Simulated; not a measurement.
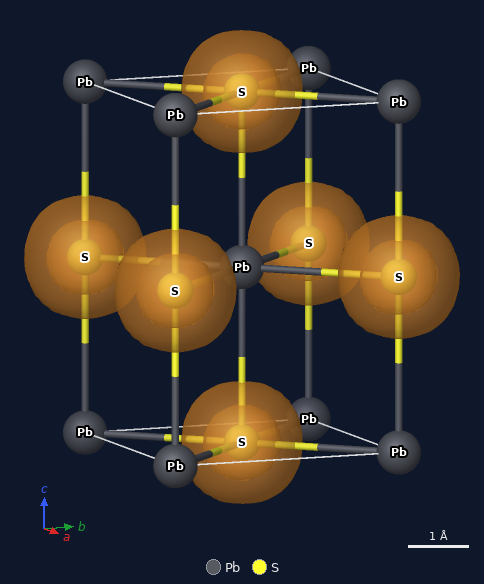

Figure 1: PbS. Isosurface of the electron localisation function at 0.8 (orange), seen slightly off an axis. Only the valence region is drawn (cores and ρ < 0.01 e/Å³ removed). Sticks mark near contacts.

Space group I4/mmm; changed on purpose from its base cell (strain -0.0400 x Voigt [1, 1, 0, 0, 0, 0], atoms carried along); computed pressure about 9 GPa in this cell.

Computed with an electronic-structure code, DFT PBE, scalar-relativistic, plane waves, PAW.

Core electrons are frozen (PAW), and the valence fields are smoothed inside the atomic spheres.

The calculation's input:

```
crystal:
  lattice:
    - [0.0, 2.8464, 2.965]
    - [2.8464, 0.0, 2.965]
    - [2.8464, 2.8464, 0.0]
  atoms:
    - { symbol: Pb, position: [0.0, 0.0, 0.0] }
    - { symbol: S, position: [0.5, 0.5, 0.5] }
basis:
  ecutwfc: 420
kpoints:
  mp_grid: { grid: [10, 10, 10] }
hamiltonian:
  xc: pbe
scf:
  occupations: { method: gaussian, width: 0.03 }
output:
  forces: true
  stress: true
  eigenvalues: true
  write_density: true
  write_potential: true
  elf: true
  volumetric_format: npy
```

Launched as:

```sh
dft run input.yaml --threads 1 --pin off --max-ram 2560MiB --backend cpu --events-out ev --progress --plain --runs-dir out
```

Below, planes, directions and counts refer to the conventional cell (a = 4.03 Å, b = 4.03 Å, c = 5.93 Å, α = 90.00°, β = 90.00°, γ = 90.00°).

**Describe the localisation domains.**

The surface consists of two regions wrapped around S (the valence shell of each), counted in one cell of 4 atoms. Any copies at cell faces, edges or corners count once.

Values along some short contacts:
Pb–S (2.85 Å): the ELF peaks at about 0.85 in the valence shell of S, 0.8 Å from its nucleus, and drops to about 0.25 between the two atoms. Pb–S (2.96 Å): the ELF peaks at about 0.85 in the valence shell of S, 0.8 Å from its nucleus, and drops to about 0.20 between the two atoms.

Cost: the PBE single point behind this (2 atoms in its input) took 9.8 s on one thread of Arm Neoverse N1, with a peak memory of 0.35 GiB. The host was shared, and the program was a development build.
